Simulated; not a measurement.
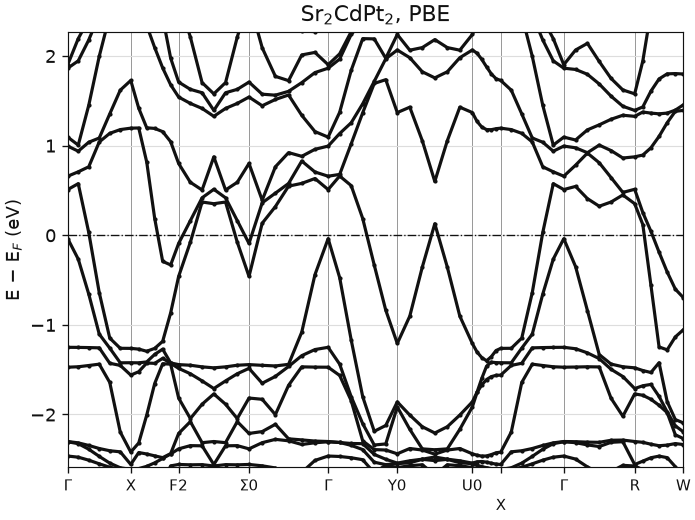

Band structure. Energies are counted from the Fermi level. The path runs straight from each named point to the next. The path has few k points, so lines between them are rough.

Structure: Sr₂CdPt₂, space group Immm, 5 atoms in the cell, a database entry, rescaled; a = 5.98 Å, b = 4.60 Å, c = 5.98 Å, α = 67.37°, β = 119.89°, γ = 112.63°.

Computed with an electronic-structure code: DFT with PBE, PAW plane waves, no spin polarisation, 8×8×8 k mesh, Fermi-Dirac smearing of 0.1 eV.

Is there a gap at the Fermi level?

Answer. A metal: bands cross the Fermi level along this path.

Which levels at U0 lie nearest to the Fermi level?

Answer. At U0 the nearest levels lie 1.21 eV below and 1.37 eV above the Fermi level.

Spin-orbit coupling is left out, which matters for Pt.

The run behind this (5 atoms in its input) took 58 s on one thread (processor not recorded). The program was a development build.
